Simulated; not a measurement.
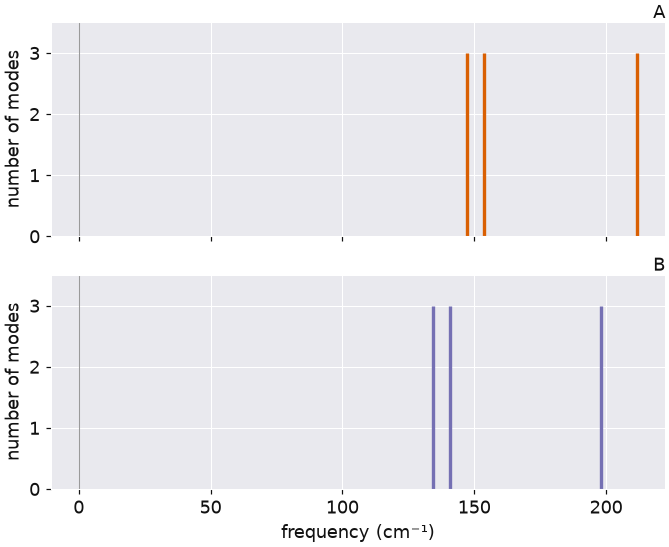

The figure compares two calculations of the zone-centre optical phonon frequencies (the three acoustic modes are left out). The first is for Cu₃Sn, space group Fm-3m (No. 225).

The given structure:
```
Cu Sn
1.0
     0.00000    3.00528    3.00528
     3.00528    0.00000    3.00528
     3.00528    3.00528    0.00000
Cu Sn
3 1
Direct
  0.50000 0.50000 0.50000
  0.75000 0.75000 0.75000
  0.25000 0.25000 0.25000
  0.00000 0.00000 0.00000
```

Calculation: harmonic phonon frequencies at the zone centre with atoms at rest in the given cell, without the long-range term of polar modes, the three translations left out, imaginary frequencies are negative; plane waves with PAW datasets, Γ-centred k mesh. Level: PBEsol, no spin polarisation.

| setting | value |
| --- | --- |
| wave cutoff | 420 eV |
| k mesh | 12×12×12 |
| occupations | Fermi–Dirac |
| smearing width | 0.15 eV |
| pressure | 3 GPa |
| phonon method | linear response |

In the second, the cell is compressed by 3.1 % in volume, to 13.15 Å³/atom, with shape and atoms relaxed (pressure 8 GPa against 3).

Which of A and B is the second calculation, and what did the change do?

A. The highest mode rises from 198.0 to 211.8 cm⁻¹ (+7.0 %) and the lowest optical mode rises from 134.2 to 147.3 cm⁻¹ (+10 %). The shift of the highest mode amounts to a Grüneisen parameter of 2.11.

For both, limits of the calculation: metal sensitive to the k mesh.

Run times: of two timed runs behind this (PBEsol phonon), the shorter needed 2.4 min of wall time and the longer 3 min, on one thread of Intel Xeon Platinum 8488C (Sapphire Rapids). Launch command: `dft run input.yaml --threads 1 --pin off --max-ram 3072MiB --backend cpu --events-out ev --progress --plain --runs-dir out`. The hosts were shared with other jobs. The program was a development build.
